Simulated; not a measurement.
**Two runs on GeAs**

System: GeAs (32 atoms in the cell).
Method of run 1: DFT PBE, scalar-relativistic, plane waves, PAW, no spin polarisation.

The structure derives from an entry of the Crystallography Open Database. Text and figures count atoms from 1; the logs count them from 0 in places.

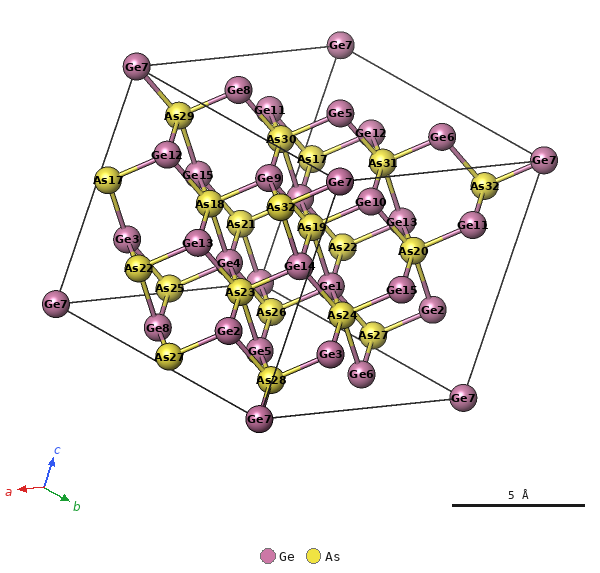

Fig. 1: The input geometry (ball-and-stick view of the cell of the calculation, seen at an oblique angle; atoms are numbered from 1 in the order of the input). Near neighbours in the crystal (not all of them lie inside the picture): Ge has 5 As at 2.53 to 2.68 Å; As has 5 Ge at 2.53 to 2.68 Å.

Input file, run 1:
```yaml
crystal:
  lattice:
    - [-7.4654483248, 0.0, 6.0394730207]
    - [0.0, 7.4654483248, -6.0394730207]
    - [0.0, -7.4654483248, -6.0394730207]
  atoms:
    - { symbol: Ge, position: [0.25, 0.501143783, 0.251143783] }
    - { symbol: Ge, position: [0.0, 0.751143783, 0.251143783] }
    - { symbol: Ge, position: [0.75, 0.001143783, 0.251143783] }
    - { symbol: Ge, position: [0.5, 0.251143783, 0.251143783] }
    - { symbol: Ge, position: [0.5, 0.501143783, 0.001143783] }
    - { symbol: Ge, position: [0.25, 0.751143783, 0.001143783] }
    - { symbol: Ge, position: [1.0, 0.001143783, 0.001143783] }
    - { symbol: Ge, position: [0.75, 0.251143783, 0.001143783] }
    - { symbol: Ge, position: [0.75, 0.501143783, 0.751143783] }
    - { symbol: Ge, position: [0.5, 0.751143783, 0.751143783] }
    - { symbol: Ge, position: [0.25, 0.001143783, 0.751143783] }
    - { symbol: Ge, position: [0.0, 0.251143783, 0.751143783] }
    - { symbol: Ge, position: [1.0, 0.501143783, 0.501143783] }
    - { symbol: Ge, position: [0.75, 0.751143783, 0.501143783] }
    - { symbol: Ge, position: [0.5, 0.001143783, 0.501143783] }
    - { symbol: Ge, position: [0.25, 0.251143783, 0.501143783] }
    - { symbol: As, position: [0.0, 0.041856217, 0.541856217] }
    - { symbol: As, position: [0.75, 0.291856217, 0.541856217] }
    - { symbol: As, position: [0.5, 0.541856217, 0.541856217] }
    - { symbol: As, position: [0.25, 0.791856217, 0.541856217] }
    - { symbol: As, position: [0.25, 0.041856217, 0.291856217] }
    - { symbol: As, position: [0.0, 0.291856217, 0.291856217] }
    - { symbol: As, position: [0.75, 0.541856217, 0.291856217] }
    - { symbol: As, position: [0.5, 0.791856217, 0.291856217] }
    - { symbol: As, position: [0.5, 0.041856217, 0.041856217] }
    - { symbol: As, position: [0.25, 0.291856217, 0.041856217] }
    - { symbol: As, position: [0.0, 0.541856217, 0.041856217] }
    - { symbol: As, position: [0.75, 0.791856217, 0.041856217] }
    - { symbol: As, position: [0.75, 0.041856217, 0.791856217] }
    - { symbol: As, position: [0.5, 0.291856217, 0.791856217] }
    - { symbol: As, position: [0.25, 0.541856217, 0.791856217] }
    - { symbol: As, position: [0.0, 0.791856217, 0.791856217] }
basis:
  ecutwfc: 420
kpoints:
  mp_grid: { grid: [2, 2, 2], shift: [0.5, 0.5, 0.5] }
hamiltonian:
  xc: pbe
scf:
  occupations: { method: fermi_dirac, width: 0.2585 }
output:
  forces: true
  stress: true
  eigenvalues: true
```

Command:
```bash
dft run input.yaml --threads 4 --pin off --max-ram 9216MiB --backend cpu --events-out ev --progress --plain --runs-dir out
```

Hardware: 4 threads of Arm Neoverse V1, 24 GiB of memory available, shared host.

Output, shortened to warnings, some set-up lines, iterations and results (run 1):
```
Basis set: ecut = 420 eV, 13125 PW (Γ), exchange–correlation on 144×144×144 points (8 copies of the dense FFT grid, shifted against one another)
Symmetry: 128 space group operations
k-points: 3 of 8 (time reversal used)
Initial density: superposition of atomic densities (neutral atoms: chi_scale 0, normalization atom), corrected by the library's trained network
[...]
SCF iter   1: F=—  HF=-146416.825062 eV  |F-HF|=—  |Δ(HF+E_count)|=         —  Δρ=1.23e-3  dr2=9.89e-3  ethr=1.77e-3  ⟨swp⟩=5.7  Hψ=3071  notcnv=0
SCF iter   2: F=—  HF=-146416.819315 eV  |F-HF|=—  |Δ(HF+E_count)|=   5.75e-3  Δρ=8.99e-4  dr2=5.31e-3  ethr=2.13e-6  ⟨swp⟩=2.7  Hψ=1808  notcnv=0
SCF iter   3: F=—  HF=-146416.819540 eV  |F-HF|=—  |Δ(HF+E_count)|=   2.26e-4  Δρ=4.65e-4  dr2=1.95e-3  ethr=1.14e-6  ⟨swp⟩=2.3  Hψ=1262  notcnv=0
SCF iter   4: F=—  HF=-146416.819826 eV  |F-HF|=—  |Δ(HF+E_count)|=   2.86e-4  Δρ=2.40e-4  dr2=1.80e-4  ethr=4.21e-7  ⟨swp⟩=2.0  Hψ=1106  notcnv=0
SCF iter   5: F=—  HF=-146416.819590 eV  |F-HF|=—  |Δ(HF+E_count)|=   2.36e-4  Δρ=5.43e-5  dr2=1.73e-5  ethr=3.87e-8  ⟨swp⟩=2.0  Hψ=1584  notcnv=0
SCF iter   6: F=—  HF=-146416.819752 eV  |F-HF|=—  |Δ(HF+E_count)|=   1.61e-4  Δρ=1.90e-5  dr2=2.84e-6  ethr=3.74e-9  ⟨swp⟩=2.0  Hψ=1590  notcnv=0
SCF iter   7: F=—  HF=-146416.819748 eV  |F-HF|=—  |Δ(HF+E_count)|=   3.30e-6  Δρ=9.80e-6  dr2=3.40e-7  ethr=6.13e-10  ⟨swp⟩=2.0  Hψ=1590  notcnv=0
SCF iter   8: F=-146416.819748 eV  HF=-146416.819749 eV  |F-HF|=2.97e-8  |Δ(HF+E_count)|=   2.22e-7  Δρ=2.67e-6  dr2=3.29e-8  ethr=2.16e-11  ⟨swp⟩=7.0  Hψ=2911  notcnv=0
SCF 1 converged in 8 iterations: F = -146416.819748 eV  dr2 = 3.29e-8
SCF converged after 8 iterations
Free energy (F): -146416.819748 eV
Harris-Foulkes:  -146416.819749 eV  (|F-HF|=2.97e-8)
Internal energy: -146413.906827 eV  (E = F + TS)
E sigma→0 (E₀):  -146415.363288 eV
Entropy (-TS):   -2.912922 eV (-91.029 meV/atom)
Fermi energy:    10.036076 eV
--- Per-component energies (eV) ---
  E_band       = -5831.416666
  E_kinetic    = 3409.584947
  E_local      = -63006.772770  (includes V_loc(G=0)·N_el)
  E_nonlocal   = -4066.641787
  E_hartree    = 30676.198046
  E_xc         = -2472.727590
  E_vxc        = -2295.578796  (∫ρ·V_xc dr)
  E_paw        = -61643.160420  (= ΣΔE_a)
  E_vpaw       = -1224.459316  (= ΣTr[D̂ρ^β])
  E_aug_tail   = 0.004649  (compensation charges beyond the density's cutoff)
  E_ewald      = -49310.391903
  E_smearing   = -2.912922  (= −TS)
  E_closure    = -0.000000  (closes the sum)
  Σ components = -146416.819748   (vs F -146416.819748, Δ=0.00e0)
--- Forces (eV/Å), atoms counted from 1 ---
  atom   1  Ge     0.00000000    -0.00000000     0.01910960
  atom   2  Ge    -0.00000000    -0.00000000     0.01910960
  atom   3  Ge     0.00000000     0.00000000     0.01910960
  atom   4  Ge    -0.00000000    -0.00000000     0.01910960
  atom   5  Ge    -0.00000000    -0.00000000     0.01910960
  atom   6  Ge     0.00000000    -0.00000000     0.01910960
  atom   7  Ge    -0.00000000    -0.00000000     0.01910960
  atom   8  Ge    -0.00000000     0.00000000     0.01910960
  atom   9  Ge     0.00000000     0.00000000     0.01910960
  atom  10  Ge    -0.00000000     0.00000000     0.01910960
  atom  11  Ge     0.00000000    -0.00000000     0.01910960
  atom  12  Ge     0.00000000     0.00000000     0.01910960
  atom  13  Ge    -0.00000000    -0.00000000     0.01910960
  atom  14  Ge     0.00000000     0.00000000     0.01910960
  atom  15  Ge    -0.00000000     0.00000000     0.01910960
  atom  16  Ge     0.00000000    -0.00000000     0.01910960
  atom  17  As     0.00000000    -0.00000000    -0.01911188
  atom  18  As     0.00000000    -0.00000000    -0.01911188
  atom  19  As     0.00000000    -0.00000000    -0.01911188
  atom  20  As     0.00000000    -0.00000000    -0.01911188
  atom  21  As     0.00000000     0.00000000    -0.01911188
  atom  22  As     0.00000000    -0.00000000    -0.01911188
  atom  23  As     0.00000000    -0.00000000    -0.01911188
  atom  24  As     0.00000000    -0.00000000    -0.01911188
  atom  25  As     0.00000000     0.00000000    -0.01911188
  atom  26  As     0.00000000    -0.00000000    -0.01911188
  atom  27  As     0.00000000     0.00000000    -0.01911188
  atom  28  As     0.00000000    -0.00000000    -0.01911188
  atom  29  As     0.00000000    -0.00000000    -0.01911188
[...]
```

The input of run 2 differs as follows (lines with − go, lines with + come):
```diff
-  occupations: { method: fermi_dirac, width: 0.2585 }
+  occupations: { method: fermi_dirac, width: 0.05 }
```

What does this change do to the results?

The energy of run 2 (smearing taken to zero) is 7.5 meV per atom higher, which measures how much it depends on this numerical setting. The pressure goes from 0.71 to −0.04 GPa. The free energy holds the term −TS of the smearing, so it falls as the width grows. The SCF takes 7 iterations against 8.

Output, shortened to warnings, some set-up lines, iterations and results (run 2):
```
Basis set: ecut = 420 eV, 13125 PW (Γ), exchange–correlation on 144×144×144 points (8 copies of the dense FFT grid, shifted against one another)
Symmetry: 128 space group operations
k-points: 3 of 8 (time reversal used)
Initial density: superposition of atomic densities (neutral atoms: chi_scale 0, normalization atom), corrected by the library's trained network
[...]
SCF iter   1: F=—  HF=-146415.224706 eV  |F-HF|=—  |Δ(HF+E_count)|=         —  Δρ=1.49e-3  dr2=1.47e-2  ethr=1.77e-3  ⟨swp⟩=5.3  Hψ=2741  notcnv=0  defer=60
SCF iter   2: F=—  HF=-146415.215638 eV  |F-HF|=—  |Δ(HF+E_count)|=   9.07e-3  Δρ=8.03e-4  dr2=4.84e-3  ethr=3.17e-6  ⟨swp⟩=2.0  Hψ=1279  notcnv=0  defer=70
SCF iter   3: F=—  HF=-146415.216913 eV  |F-HF|=—  |Δ(HF+E_count)|=   1.28e-3  Δρ=4.26e-4  dr2=5.97e-4  ethr=1.04e-6  ⟨swp⟩=2.0  Hψ=1212  notcnv=0  defer=43
SCF iter   4: F=—  HF=-146415.215850 eV  |F-HF|=—  |Δ(HF+E_count)|=   1.06e-3  Δρ=1.29e-4  dr2=6.75e-5  ethr=1.29e-7  ⟨swp⟩=2.0  Hψ=1398  notcnv=0  defer=43
SCF iter   5: F=—  HF=-146415.215889 eV  |F-HF|=—  |Δ(HF+E_count)|=   3.90e-5  Δρ=3.85e-5  dr2=6.00e-6  ethr=1.46e-8  ⟨swp⟩=2.0  Hψ=1436  notcnv=0  defer=43
SCF iter   6: F=—  HF=-146415.215853 eV  |F-HF|=—  |Δ(HF+E_count)|=   3.59e-5  Δρ=1.97e-5  dr2=1.37e-6  ethr=1.29e-9  ⟨swp⟩=2.0  Hψ=1436  notcnv=0  defer=43
SCF iter   7: F=-146415.215852 eV  HF=-146415.215852 eV  |F-HF|=1.08e-8  |Δ(HF+E_count)|=   1.57e-6  Δρ=4.48e-6  dr2=6.45e-8  ethr=2.16e-11  ⟨swp⟩=7.0  Hψ=3285  notcnv=0
SCF 1 converged in 7 iterations: F = -146415.215852 eV  dr2 = 6.45e-8
SCF converged after 7 iterations
Free energy (F): -146415.215852 eV
Harris-Foulkes:  -146415.215852 eV  (|F-HF|=1.08e-8)
Internal energy: -146415.031252 eV  (E = F + TS)
E sigma→0 (E₀):  -146415.123552 eV
Entropy (-TS):   -0.184599 eV (-5.769 meV/atom)
Fermi energy:    10.094760 eV
--- Per-component energies (eV) ---
  E_band       = -5835.841946
  E_kinetic    = 3407.500804
  E_local      = -63004.985562  (includes V_loc(G=0)·N_el)
  E_nonlocal   = -4064.329489
  E_hartree    = 30675.534314
  E_xc         = -2471.408848
  E_vxc        = -2294.112795  (∫ρ·V_xc dr)
  E_paw        = -61646.955219  (= ΣΔE_a)
  E_vpaw       = -1231.048372  (= ΣTr[D̂ρ^β])
  E_aug_tail   = 0.004650  (compensation charges beyond the density's cutoff)
  E_ewald      = -49310.391903
  E_smearing   = -0.184599  (= −TS)
  E_closure    = -0.000000  (closes the sum)
  Σ components = -146415.215852   (vs F -146415.215852, Δ=0.00e0)
--- Forces (eV/Å), atoms counted from 1 ---
  atom   1  Ge     0.00000000    -0.00000000    -0.02703977
  atom   2  Ge    -0.00000000    -0.00000000    -0.02703977
  atom   3  Ge     0.00000000     0.00000000    -0.02703977
  atom   4  Ge     0.00000000    -0.00000000    -0.02703977
  atom   5  Ge     0.00000000    -0.00000000    -0.02703977
  atom   6  Ge     0.00000000    -0.00000000    -0.02703977
  atom   7  Ge     0.00000000    -0.00000000    -0.02703977
  atom   8  Ge     0.00000000    -0.00000000    -0.02703977
  atom   9  Ge     0.00000000    -0.00000000    -0.02703977
  atom  10  Ge    -0.00000000    -0.00000000    -0.02703977
  atom  11  Ge     0.00000000    -0.00000000    -0.02703977
  atom  12  Ge     0.00000000    -0.00000000    -0.02703977
  atom  13  Ge     0.00000000    -0.00000000    -0.02703977
  atom  14  Ge     0.00000000    -0.00000000    -0.02703977
  atom  15  Ge    -0.00000000     0.00000000    -0.02703977
  atom  16  Ge     0.00000000    -0.00000000    -0.02703977
  atom  17  As     0.00000000     0.00000000     0.02703437
  atom  18  As    -0.00000000    -0.00000000     0.02703437
  atom  19  As     0.00000000    -0.00000000     0.02703437
  atom  20  As     0.00000000     0.00000000     0.02703437
  atom  21  As     0.00000000    -0.00000000     0.02703437
  atom  22  As     0.00000000     0.00000000     0.02703437
  atom  23  As     0.00000000    -0.00000000     0.02703437
  atom  24  As     0.00000000    -0.00000000     0.02703437
  atom  25  As     0.00000000    -0.00000000     0.02703437
  atom  26  As     0.00000000    -0.00000000     0.02703437
  atom  27  As     0.00000000     0.00000000     0.02703437
  atom  28  As     0.00000000    -0.00000000     0.02703437
  atom  29  As     0.00000000     0.00000000     0.02703437
[...]
```

The two runs side by side:

| quantity | run 1 | run 2 |
| --- | --- | --- |
| outcome | converged | converged |
| free energy per atom (eV) | −4575.5256 | −4575.4755 |
| energy per atom, smearing taken to zero (eV) | −4575.4801 | −4575.4726 |
| gap on the mesh (eV) | 0.00 | 0.00 |
| pressure (GPa) | 0.71 | −0.04 |
| largest force (eV/Å) | 0.019 | 0.027 |
| SCF iterations | 8 | 7 |
| irreducible k-points | 3 | 3 |
| plane waves at Γ | 13125 | 13125 |
| wall time (shared host) | 27 s | 23 s |
